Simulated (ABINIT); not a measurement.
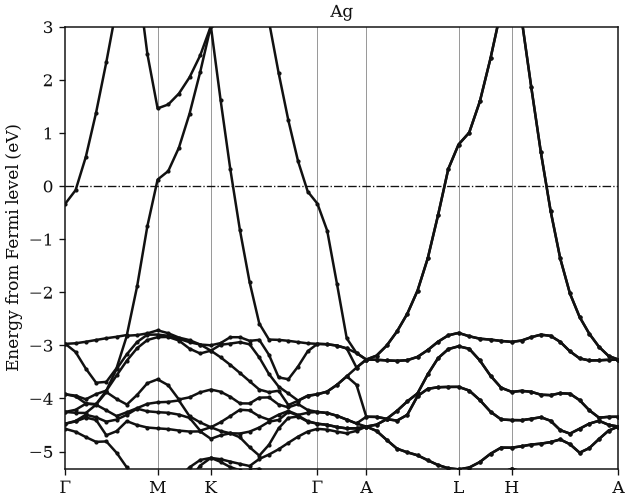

Band structure. Energies are counted from the Fermi level. The path runs straight from each named point to the next.

What lattice type does the k path imply?

Answer. A hexagonal (primitive) lattice: the path Γ–M–K–Γ–A–L–H–A runs through the special points of its Brillouin zone.

This input was run:

```
# Datasets: ground state, then fixed potential
ndtset 2

# Pseudopotentials
pp_dirpath "./"
pseudos "Ag.upf"

# Structure
acell 3*1.0 Angstrom
rprim
     2.9300000000     0.0000000000     0.0000000000
    -1.4650000000     2.5374544331     0.0000000000
     0.0000000000     0.0000000000     4.7900000000
ntypat 1
znucl 47
natom 2
typat 1 1
xred
     0.6666666667     0.3333333333     0.7500000000
     0.3333333333     0.6666666667     0.2500000000

# Plane-wave basis
ecut 41.0

# Exchange and correlation
ixc -116133

# Bands and occupations
occopt 3
tsmear 0.05 eV

# SCF cycle
nstep 100

# Output
iomode 3
prtwf 0
prteig 0
prtebands 0
enunit 1
prtden1 1

# Dataset 1
kptopt1 1
ngkpt1 10 10 6
nshiftk1 1
shiftk1 0.0 0.0 0.0
nband1 23
tolvrs1 1.0e-10

# Dataset 2: bands along G-M-K-G-A-L-H-A
iscf2 -2
getden2 1
nband2 29
nbdbuf2 4
tolwfr2 1.0e-11
kptopt2 -7
ndivsm2 5
prteig2 1
prtvol2 -3
kptbounds2
     0.0000000000     0.0000000000     0.0000000000
     0.5000000000     0.0000000000     0.0000000000
     0.3333333333     0.3333333333     0.0000000000
     0.0000000000     0.0000000000     0.0000000000
     0.0000000000     0.0000000000     0.5000000000
     0.5000000000     0.0000000000     0.5000000000
     0.3333333333     0.3333333333     0.5000000000
     0.0000000000     0.0000000000     0.5000000000
```

System: hcp Ag, space group P6_3/mmc, 2 atoms in the cell.

Level of theory: PBEsol, PseudoDojo NC SR PBEsol v0.4.1 standard, no spin polarisation, no spin-orbit coupling, 10×10×6 k mesh, 1116 eV cutoff, Fermi-Dirac smearing of 0.05 eV; code ABINIT 10.8.3 (patched build).

Is there a gap at the Fermi level?

Answer. A metal: 2 bands cross the Fermi level along this path.

Which levels at M lie nearest to the Fermi level?

Answer. At M the nearest levels lie 2.72 eV below and 0.12 eV above the Fermi level.

On which lines of the path do bands cross the Fermi level?

Answer. Bands cross the Fermi level on Γ–M, K–Γ, A–L and H–A, and not on M–K, Γ–A and L–H.

The k mesh is thin for a metal, so its Fermi level is uncertain. The cell is at −6 GPa in this functional. This isn't the form of Ag at room conditions, which is fcc. Bands are joined in order of energy, so crossings between the computed points show as kinks or gaps.

Cost: the PBEsol band structure behind this (2 atoms in its input) needed 2.5 min of wall time on one thread of Arm Neoverse V1. Command: `abinit run.abi > log 2>&1`. The host was shared with other jobs.
